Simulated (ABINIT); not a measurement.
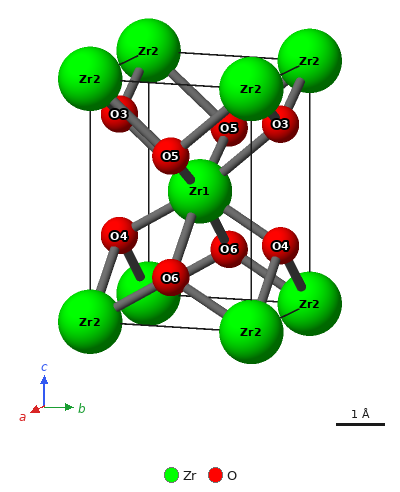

The structure as given in the input (ball-and-stick view of the cell of the calculation, seen slightly off an axis; atoms are numbered from 1 in the order of the input). An atom can appear more than once, as a periodic image. Near neighbours in the periodic cell (some may lie outside the picture): Zr has 8 O at 2.08 to 2.37 Å; O has 4 Zr at 2.08 to 2.37 Å.

Run report: ZrO2, single-point calculation

The run: single-point calculation of ZrO2 (P4₂/nmc, 6 atoms in the cell). Method and program: Kohn-Sham DFT of a periodic cell, PBE, JTH PAW PBE v2.0, no spin polarisation (ABINIT 10.8.3).

The structure derives from an entry of the Crystallography Open Database.

**Input**
```python
import json, os
import numpy as np
from ase.units import GPa
from ase.calculators.abinit import Abinit, AbinitProfile
from ase.io import read

atoms = read('POSCAR')

profile = AbinitProfile(command='abinit', pp_paths=[os.path.abspath('pseudos')])
params = dict(
    pps='pawxml', xc='PBE',
    ecut=625.8619,
    pawecutdg=1224.5124,
    pawxcdev=0,
    kptopt=1,
    ngkpt=[7, 7, 5],
    nshiftk=1,
    shiftk=[0.0, 0.0, 0.0],
    ixc=11,
    nband=29,
    occopt=3,
    tsmear=0.05,
    nstep=100,
    tolvrs=1e-09,
    prtwf=0,
    prtden=0,
)

atoms.calc = Abinit(profile=profile, directory='run', **params)
energy = atoms.get_potential_energy()
forces = atoms.get_forces()
stress = atoms.get_stress()
print(f'energy {energy:.6f} eV')
print('forces (eV/A)')
print(np.round(forces, 5))
print('stress (GPa, Voigt, tension positive)', np.round(stress / GPa, 4))
json.dump(dict(energy=energy, forces=forces.tolist(), stress=stress.tolist(), cell=atoms.cell.tolist(), frac=atoms.get_scaled_positions(wrap=False).tolist()), open('results.json', 'w'))
```

**File POSCAR**
```
ZrO2
1.0
    3.5961000000      0.0000000000      0.0000000000
    0.0000000000      3.5961000000      0.0000000000
    0.0000000000      0.0000000000      5.1770000000
Zr O
2 4
Direct
    0.5000000000      0.5000000000      0.5000000000
    0.0000000000      0.0000000000      0.0000000000
    0.5000000000      0.0000000000      0.7970000000
    0.5000000000      0.0000000000      0.2970000000
    0.0000000000      0.5000000000      0.7030000000
    0.0000000000      0.5000000000      0.2030000000
```

**File abinit.in**
```
ecut 625.8619 eV
ixc 11
kptopt 1
natom 6
nband 29
ngkpt
7 7 5
nshiftk 1
nsppol 1
nstep 100
occopt 3
pawecutdg 1224.5124 eV
pawxcdev 0
prtden 0
prtwf 0
shiftk
0.0 0.0 0.0
tolvrs 1e-09
tsmear 0.05 eV
#Definition of the unit cell
acell
1.00000000000000 1.00000000000000 1.00000000000000 Angstrom
rprim
3.59610000000000 0.00000000000000 0.00000000000000
0.00000000000000 3.59610000000000 0.00000000000000
0.00000000000000 0.00000000000000 5.17700000000000
chkprim 0 # Allow non-primitive cells
#Definition of the atom types
ntypat 2
znucl 8 40
#Enumerate different atomic species
typat
 2 2 1 1 1 1
pseudos "./pseudos/O.GGA_PBE-JTH.xml,
./pseudos/Zr.GGA_PBE-JTH.xml"
#Definition of the atoms
xcart
3.39782206056109 3.39782206056109 4.89155607672889
0.00000000000000 0.00000000000000 0.00000000000000
3.39782206056109 0.00000000000000 7.79714038630585
3.39782206056109 0.00000000000000 2.90558430957696
0.00000000000000 3.39782206056109 6.87752784388082
0.00000000000000 3.39782206056109 1.98597176715193
chkexit 1 # abinit.exit file in the running directory terminates after the current SCF
```

Run as:
```bash
python run.py
```

**The program's output**
```
energy -4355.392481 eV
forces (eV/A)
[[ 0.       0.       0.     ]
 [-0.       0.       0.     ]
 [ 0.       0.       0.05196]
 [ 0.       0.       0.05196]
 [-0.       0.      -0.05196]
 [ 0.      -0.      -0.05196]]
stress (GPa, Voigt, tension positive) [-4.2672 -4.2672 -5.2489  0.      0.      0.    ]
```

**Summary**

| quantity | value |
| --- | --- |
| outcome | converged |
| space group (tolerance 0.01 Å) | P4₂/nmc (137) |
| electrons treated | 48 |
| free energy | −4355.3926 eV |
| gap on the k-point mesh | 4.01 eV |
| pressure | 4.59 GPa |
| largest force (length of the vector) | 0.052 eV/Å |
| hardware | 1 thread of Arm Neoverse V1, 24 GiB of memory available, shared host |
| wall time | 90 s |
| peak memory | 0.18 GiB |
